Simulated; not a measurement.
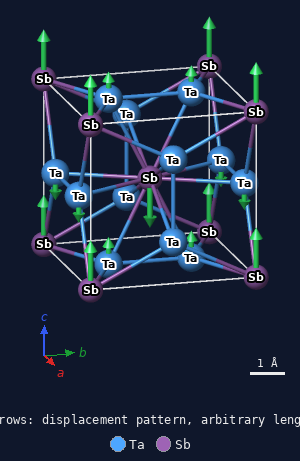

One vibrational mode of solid Ta3Sb at the zone centre. The green arrows are the displacements of the atoms (eigenvector over the root of the mass), of arbitrary overall length and sign. The picture is a ball-and-stick view of the cell of the calculation, seen slightly off an axis.

The calculation used an electronic-structure code, DFT LDA, scalar-relativistic, plane waves, PAW. Settings: plane-wave cutoff 420 eV; k-point mesh 8 × 8 × 8; occupations fermi dirac; smearing width 0.15 eV; no spin polarisation.

The frequencies depend somewhat on the k-mesh and the smearing.

Give the symmetry, activity and frequency of this mode.

This is the T₂u mode (triply degenerate; one member of the set is drawn) at 5.87 THz, optical level 6 of 7, counted from below (close levels taken together), silent by symmetry (neither infrared- nor Raman-active). All motion is along c; atoms of one kind move against one another, with no net shift of any sublattice; the kinetic energy is shared as Sb 68 %, Ta 32 %.

Timing: a run of the LDA phonon calculation behind this took 95 s (wall time) on 2 threads of AMD EPYC 9R45 (Zen 5), with a peak memory of 3.4 GiB. Command: `dft run input.yaml --threads 2 --pin off --max-ram 6144MiB --backend cpu --events-out ev --progress --plain --runs-dir out`. The host was shared with other jobs. The program was a development build.
